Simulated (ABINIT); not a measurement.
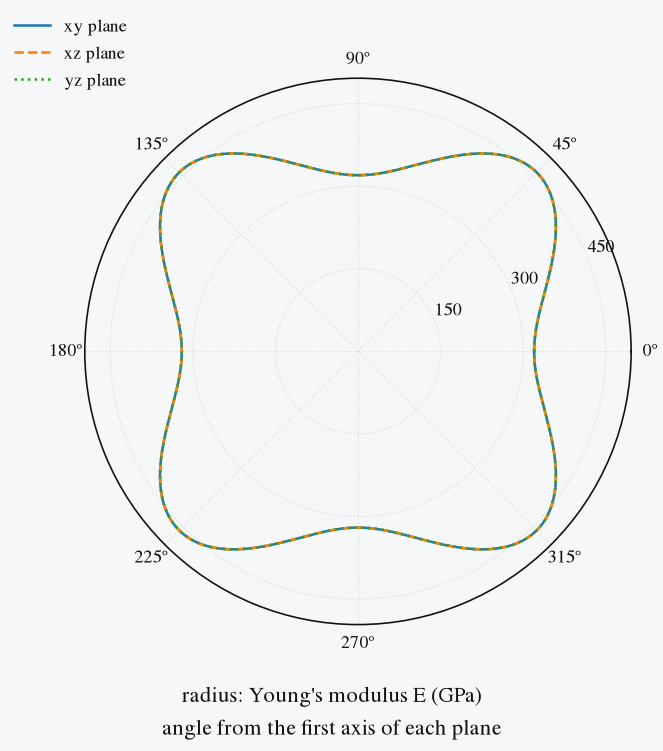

The figure shows the Young's modulus as a function of direction in the xy, xz and yz planes.

How it was computed, with ABINIT 10.8.3: plane-wave DFT, no spin polarisation; elastic constants in Voigt order on the axes of the given cell. Level: PBEsol.

Question: For which of these solids was it computed?
A. SiC, F-43m (No. 216), 10.3 Å³/atom
B. CsBr, Pm-3m (No. 221), 38.1 Å³/atom
C. ZnS, F-43m (No. 216), 19.2 Å³/atom

Answer: A, SiC: E along x, y, z: 320, 320, 320 GPa. The others give: CsBr, E along x, y, z: 27.5, 27.5, 27.5 GPa; ZnS, E along x, y, z: 58.1, 58.1, 58.1 GPa.

Run times: 3 timed runs behind this (PBEsol elastic-constant) took 4.9 to 9.5 min of wall time each, on 1 to 4 threads or MPI ranks of Arm Neoverse V1 or Intel Xeon at 2.7 GHz. Shared hosts.
